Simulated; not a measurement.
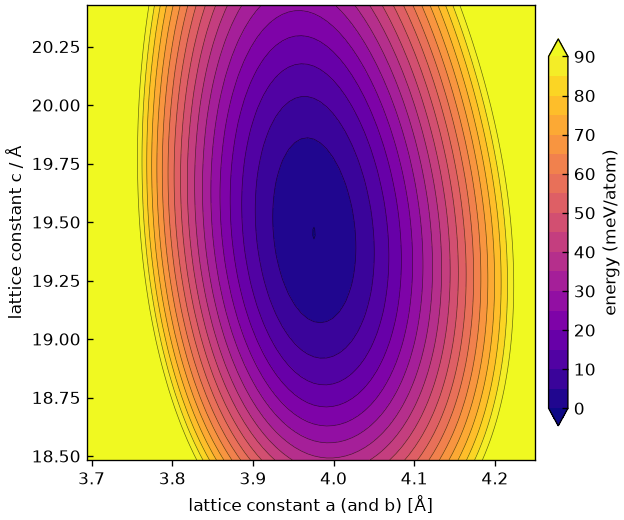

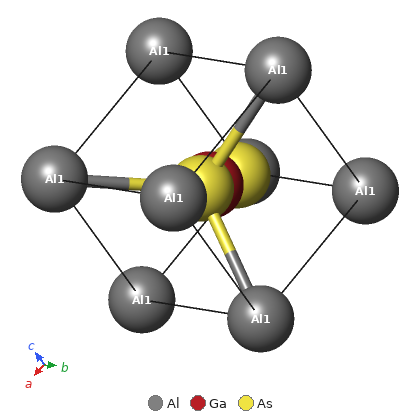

Energy landscape of AlGaAs2 (R3m, No. 160; 4 atoms in the cell). 
- The energy is mapped over the lattice constants a and c of the conventional cell.
- Coordinates scanned: (1) lattice constant a (and b); (2) lattice constant c.
- Nothing is relaxed (fractional coordinates fixed).
- The grid has 5 × 5 points.
- Energies are in meV/atom, from the lowest grid point.
- The band gap closes in part of the range.
- These are results of DFT LDA, scalar-relativistic, plane waves, PAW, not measurements. Settings: cutoff 420 eV, k-mesh 9×9×9, gaussian smearing 0.05 eV, no spin polarisation.

The picture shows filled contours, one colour for all values above the top of the scale. Between grid points the surface is interpolated. The second picture is the structure at the lowest point

**Where are the wells?**

The lowest grid point is at lattice constant a (and b) = 3.972 Å, lattice constant c = 19.46 Å. No other kind of well shows on this grid. The highest grid point, lattice constant a (and b) = 3.694 Å, lattice constant c = 18.48 Å, lies 239 meV/atom above the lowest. Round the minimum the valley is somewhat tilted: raising lattice constant a (and b) shifts the best value of lattice constant c downwards (coupling k₁₂/√(k₁₁k₂₂) about 0.2).

The values on the grid:

```
lattice constant c ↓, lattice constant a (and b) →  3.694  3.833  3.972  4.111  4.250
                                             20.43    172     54     27     66    152
                                             19.94    166     40      7     42    125
                                             19.46    172     39      0     31    110
                                             18.97    196     53      8     34    110
                                             18.48    239     88     37     57    129
```

Each point was launched as `dft run input.yaml --threads 1 --pin off --max-ram 2048MiB --backend cpu --events-out ev --progress --plain --runs-dir out`. Time for the 25 points that were run: 18 min on 1 thread of Arm Neoverse N1, with other jobs on the host.

PAW datasets: the set soft_1.
